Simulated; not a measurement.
Input of the run:

```yaml
crystal:
  lattice:
    - [5.21946336, 0.0, 0.0]
    - [0.0, 5.00476369, 0.0]
    - [0.0, 0.0, 5.03268505]
  atoms:
    - { symbol: Hf, position: [0.966994, 0.73252082, 0.74144035] }
    - { symbol: Hf, position: [0.533006, 0.73252082, 0.24144035] }
    - { symbol: Hf, position: [0.466994, 0.26747918, 0.74144035] }
    - { symbol: Hf, position: [0.033006, 0.26747918, 0.24144035] }
    - { symbol: O, position: [0.63212745, 0.9286454, 0.87926726] }
    - { symbol: O, position: [0.86787255, 0.9286454, 0.37926726] }
    - { symbol: O, position: [0.23394852, 0.53988305, 0.49229239] }
    - { symbol: O, position: [0.26605148, 0.53988305, 0.99229239] }
    - { symbol: O, position: [0.76605148, 0.46011695, 0.99229239] }
    - { symbol: O, position: [0.73394852, 0.46011695, 0.49229239] }
    - { symbol: O, position: [0.13212745, 0.0713546, 0.87926726] }
    - { symbol: O, position: [0.36787255, 0.0713546, 0.37926726] }
hamiltonian:
  xc: r2scan
  pseudopotentials: { kind: paw }
kpoints:
  mp_grid: { grid: [5, 6, 5] }
  band_path:
    path:
      - [[0.0, 0.0, 0.0], [0.0, 0.5, 0.0], [0.0, 0.5, 0.5], [0.0, 0.0, 0.5], [0.0, 0.0, 0.0], [0.5, 0.0, 0.0], [0.5, 0.5, 0.0], [0.5, 0.5, 0.5], [0.5, 0.0, 0.5], [0.5, 0.0, 0.0]]
      - [[0.0, 0.0, 0.5], [0.5, 0.0, 0.5]]
      - [[0.5, 0.5, 0.0], [0.0, 0.5, 0.0]]
      - [[0.0, 0.5, 0.5], [0.5, 0.5, 0.5]]
    npoints: 10
scf:
  occupations: { method: fermi_dirac, width: 0.05 }
  n_extra_bands: 30
output:
  forces: true
  stress: true
  eigenvalues: true
  fatbands: true
  write_density: true
  write_potential: true
  elf: true
  volumetric_format: npy
```

System: HfO₂, space group Pca2_1 (No. 29), 12 atoms in the cell.

Level of theory: r2SCAN, built-in PAW, no spin polarisation, no spin-orbit coupling, 5×6×5 k mesh, 500 eV cutoff, Fermi-Dirac smearing of 0.05 eV.

What does the calculation give for the electronic structure? The path is Γ–X–S–Y–Γ–Z–U–R–T–Z|Y–T|U–X|S–R.

An insulator. The gap along this path is 5.08 eV and indirect, from the valence-band top at Γ to the conduction-band bottom between X and S; the smallest direct gap is 5.20 eV, between U and X. Points of the k mesh off the path narrow it to 5.00 eV. At X the lowest conduction band lies only 0.02 eV higher. The top valence level at Γ is a single band, not degenerate (spin aside). The next level lies only 0.05 eV lower. The top valence band spans 0.8 eV and the lowest conduction band 0.7 eV. The direct gaps are 5.21 eV at X, 6.09 eV at R and 6.18 eV at Z.

Spin-orbit coupling is left out, which matters for Hf. The PAW data sets were made with another functional. LDA, GGA and most meta-GGA functionals understate gaps. The cell is at 4 GPa in this functional. The usual form of HfO2 is monoclinic. In reduced coordinates of the cell that was run, X is (0, 0.5, 0), S is (0, 0.5, 0.5), Y is (0, 0, 0.5), Z is (0.5, 0, 0), U is (0.5, 0.5, 0), R is (0.5, 0.5, 0.5) and T is (0.5, 0, 0.5).

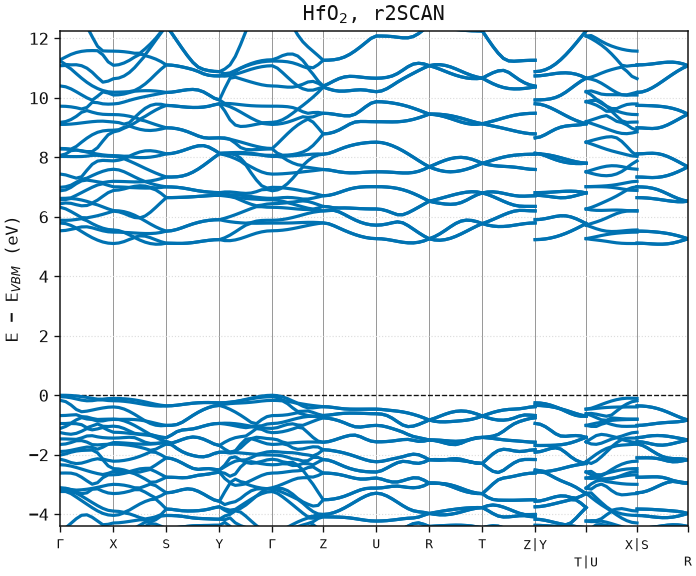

Band structure. Energies are counted from the top of the valence band.

Time and hardware: the r2SCAN band structure behind this (12 atoms in its input) took 2.6 min (wall time) on 4 threads of Intel Xeon at 2.5 GHz (Skylake/Cascade Lake), with a peak memory of 1.8 GiB. Command: `dft run input.yaml --threads 4 --pin off --max-ram 11264MiB --backend cpu --events-out ev --progress --plain --runs-dir out`. The host was shared, and the program was a development build.
